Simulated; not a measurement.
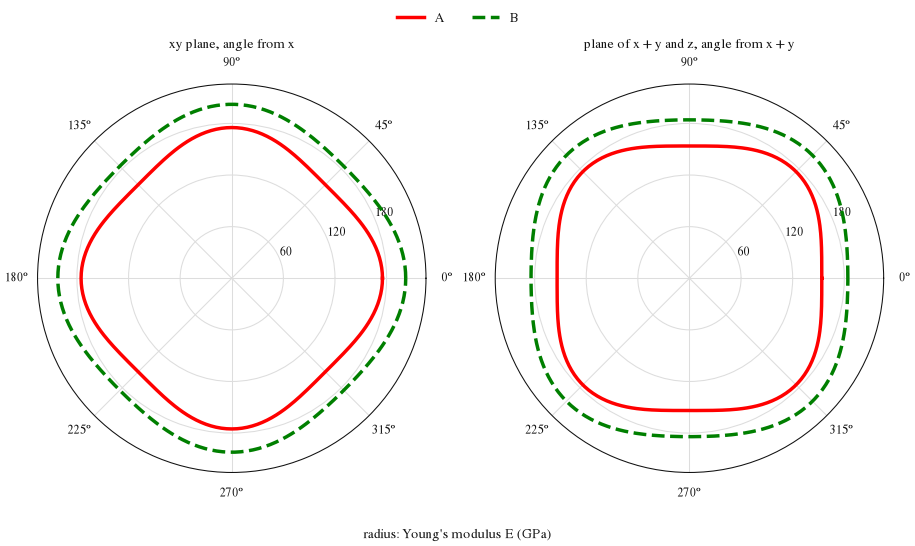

The figure compares two calculations of the directional Young's modulus. The first is for Al₂Cu, space group Fm-3m (No. 225).

Structure:
```
CELL_PARAMETERS angstrom
-1.93918 1.93918 2.74242
1.93918 -1.93918 2.74242
1.93918 1.93918 -2.74242
ATOMIC_POSITIONS crystal
Al 0.75000 0.25000 0.50000
Al 0.25000 0.75000 0.50000
Cu 0.50000 0.50000 0.00000
```

Method: elastic stress-strain coefficients at zero temperature from small strains of the given cell, Voigt order xx yy zz yz xz xy, Cartesian axes of the cell vectors; plane waves with PAW datasets, Γ-centred k mesh. Level: PBEsol, no spin polarisation.

- wave cutoff: 420 eV
- k mesh: 16×16×16
- occupations: Fermi–Dirac
- smearing width: 0.15 eV
- ions: relaxed
- strain amplitude: 0.005

In the second, the cell is expanded by 7.4 % in volume, to 14.76 Å³/atom. The second calculation uses k mesh 14×14×14.

Question: Which of A and B is the second calculation, and what did the change do?

Answer: A. The bulk modulus falls from 177.3 to 133.9 GPa (−24 %), the shear modulus falls from 75.7 to 66.5 GPa (−12 %), the least Young's modulus over all directions falls from 184.2 to 153.8 GPa (−17 %) and the largest falls from 209.1 to 183.8 GPa (−12 %). The shift of the bulk modulus amounts to a pressure derivative K′ = −d ln K/d ln V of 3.95.

For both, limits of the calculation: metal sensitive to the k mesh.

Of two timed runs behind this (PBEsol elastic-constant; inputs of 3 atoms), the shorter took 3.5 min of wall time and the longer 3.9 min, on one thread of Intel Xeon Platinum 8375C (Ice Lake). Launch command: `dft run input.yaml --threads 1 --pin off --max-ram 3072MiB --backend cpu --events-out ev --progress --plain --runs-dir out`. The hosts were shared with other jobs. The program was a development build.
